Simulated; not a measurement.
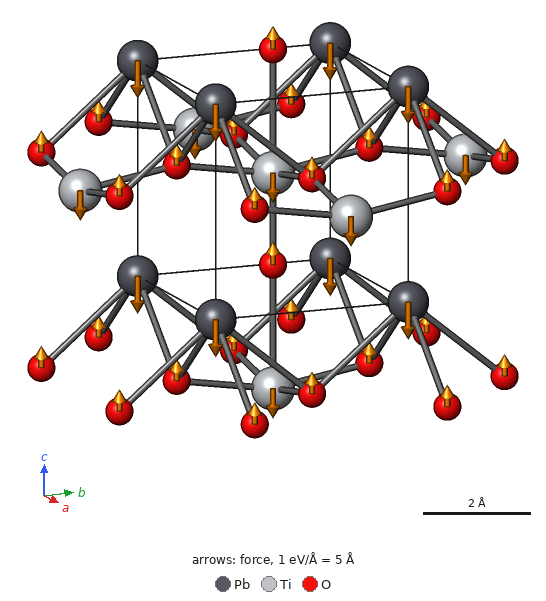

Starting geometry of crystalline TiPbO3 (set up in P4mm) with the computed forces as orange arrows. A ball-and-stick model of the cell of the calculation, seen slightly off an axis.

The start goes back to a measured structure.

Theory: DFT, PAW plane waves, r2SCAN.

The input:
```yaml
crystal:
  lattice:
    - [3.9184813, 0.0, 0.0]
    - [0.0, 3.9184813, 0.0]
    - [0.0, 0.0, 4.17042099]
  atoms:
    - { symbol: Pb, position: [0.0, 0.0, 0.0] }
    - { symbol: Ti, position: [0.5, 0.5, 0.5382] }
    - { symbol: O, position: [0.5, 0.5, 0.113] }
    - { symbol: O, position: [0.5, 0.0, 0.615] }
    - { symbol: O, position: [0.0, 0.5, 0.615] }
  symmetry: { tolerance: 0.0003 }
kpoints:
  mp_grid: { grid: [7, 7, 6], shift: [0, 0, 0] }
magnetization:
  spin_polarized: false
scf:
  occupations: { method: fermi_dirac }
  lower_state_search: "off"
hamiltonian:
  pseudopotentials: { kind: paw }
  xc: r2scan
basis:
  ecutwfc: 500
  fft_grid_basis: typed
relax:
  max_steps: 40
  cell: { p_target: 5.0 }
output:
  forces: true
  stress: true
  eigenvalues: true
  bader: true
  populations: true
  elf: true
  write_potential: true
  volumetric_format: npy
  dos:
    e_range: [-12, 8]
    de: 0.05
    projected: { site_lists: { O: [O], Pb: [Pb], Ti: [Ti] } }
  write_density: true
checkpoint:
  read: saved_state
```

Command:
```bash
dft run input.yaml --threads 2 --pin off --max-ram 3584MiB --backend cpu --events-out ev --progress --plain --runs-dir out
```

> Is this structure relaxed? If not, where do the atoms go?

It isn't relaxed: the largest force vector, on Pb1, is 0.15 eV/Å. Measured relative to the changing cell, the final displacements run against the starting forces (cosine between the two patterns −0.88). Pb1 moves most relative to the cell: 0.044 Å along +c. By element the largest moves are Pb 0.044 Å, O 0.042 Å, Ti 0.016 Å. Cell: a = b 3.918 → 3.875 Å (−1.1 %), c 4.170 → 4.058 Å (−2.7 %). Volume −4.8 %. Among the contacts that change: Ti2–O3 2.397 → 2.274 Å, Ti2–O4 1.985 → 1.959 Å, Pb1–O4 2.533 → 2.522 Å, Ti2–O3 (another image) 1.773 → 1.784 Å. The space group stays P4mm (No. 99). Over 7 accepted moves (9 points after the start) the energy rises by 7.6 meV per atom. With the target pressure of 5 GPa, the enthalpy E + pV changes by −11.8 meV per atom. The largest force component goes from 0.15 to 0.0013 eV/Å. The pressure goes from −1.69 to 5.02 GPa. The line search rejected the trial step at point 4 of the run, counted from 0. The SCF was repeated once at an unchanged geometry on a basis and grid sized afresh for the cell, which shifted the energy by 0.3 meV per atom at most.

Cost: the run behind this (5 atoms in its input) needed 1.8 min (wall time) on 2 threads of Arm Neoverse V2. The host was shared with other jobs. The program was a development build.
